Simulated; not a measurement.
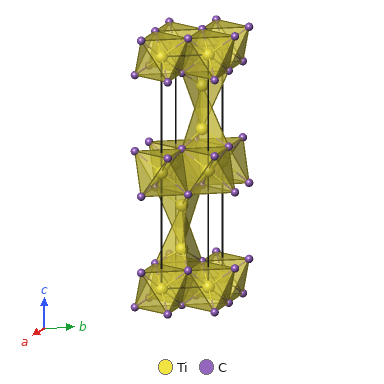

System: Ti₃C₂, space group P6_3/mmc (No. 194). The picture shows the conventional cell.

Starting cell:
```xyz
10
Lattice="3.0666 0.0000 0.0000 -1.5333 2.6558 0.0000 0.0000 0.0000 15.1172" Properties=species:S:1:pos:R:3 pbc="T T T"
Ti    0.0000    1.7705   12.7570
Ti    1.5333    0.8853    5.1985
Ti    1.5333    0.8853    2.3601
Ti    0.0000    1.7705    9.9187
Ti    0.0000    0.0000    0.0000
Ti    0.0000    0.0000    7.5586
C     1.5333    0.8853   13.8186
C     0.0000    1.7705    6.2601
C     1.5333    0.8853    8.8571
C     0.0000    1.7705    1.2985
```

Calculation: volume and cell lengths of one structure relaxed by several density functionals; plane waves with PAW datasets, Γ-centred k mesh. All runs: no spin polarisation.

occupations Gaussian; smearing width 0.1 eV.

The space group named is that of the starting cell.

Describe the result: the volume by functional. The cases: PBEsol; PBE+D3(BJ); PBE.

PBE+D3(BJ) gives 11.891 Å³/atom, PBEsol 12.010 Å³/atom and PBE 12.388 Å³/atom.

```
functional  volume (Å³/atom)
    PBEsol            12.010
PBE+D3(BJ)            11.891
       PBE            12.388
```

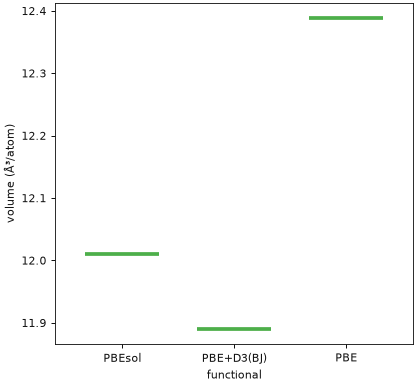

Wall-clock times with 10 atoms in the input, where recorded: PBE cell relaxation, 64 s; PBEsol cell relaxation, 76 s; PBE+D3(BJ) cell relaxation, 1.7 min. They ran on 2 threads of Arm Neoverse V2. Each time covers all that its run computed. The hosts were shared with other jobs. The program was a development build.
